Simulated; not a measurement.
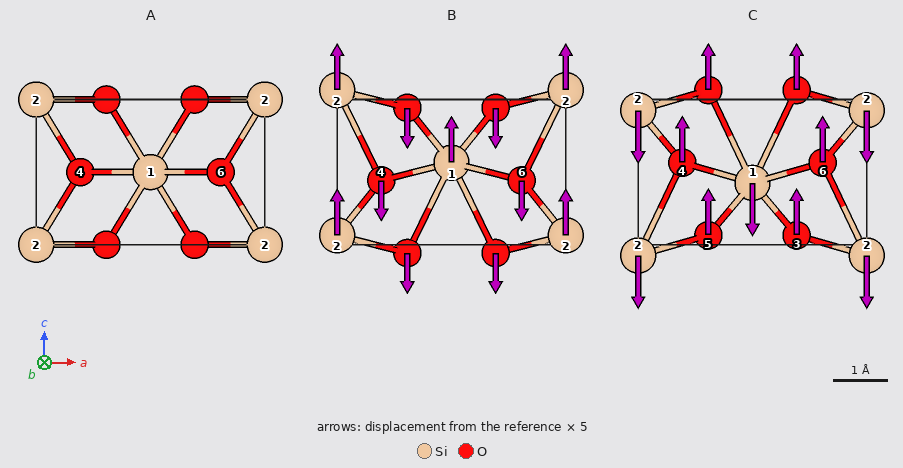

A scan of crystalline SiO$_{2}$ (P4_2/mnm): a normal mode at the zone centre is frozen in with the cell fixed, the amplitude being the largest displacement of an atom. Style: ball-and-stick. Shown: the cell of the calculation, along the b axis. Purple arrows: displacements from the reference.

Level of theory: DFT PBE, scalar-relativistic, plane waves, PAW. Set-up: plane-wave cutoff 420 eV; k-point mesh 6 × 6 × 8; occupations gaussian; smearing width 0.05 eV; no spin polarisation. Energies (free energies at the smearing named) are counted from the relaxed crystal.

> Order these geometries by energy, lowest first.

Lowest first: A (the amplitude 0.00 Å, 0.00 eV/cell), B (the amplitude 0.175 Å, 2.51 eV/cell), C (the amplitude −0.20 Å, 3.34 eV/cell). Over the whole scan: the harmonic wavenumber of the mode is 628 cm⁻¹, a stable vibration. The lowest computed point lies at the amplitude 0.00 Å (0.00 eV/cell). At the ends of the scan the energy is 3.34 eV/cell (−0.20 Å) and 3.34 eV/cell (0.20 Å). The well is symmetric. At the highest point the shortest interatomic distance is 1.51 Å, against 1.77 Å in the reference. The distortion takes the space group from P4_2/mnm to P4_2nm.

Wall times, where recorded: PBE single point (9 runs, 6 atoms), 0.76 to 10 s each on 1 to 2 threads; PBE phonon run, 26 s on 2 threads. They ran on various AMD EPYC and Arm Neoverse processors. Each time covers all that its run computed. The hosts were shared, so the times are rough. The program was a development build.
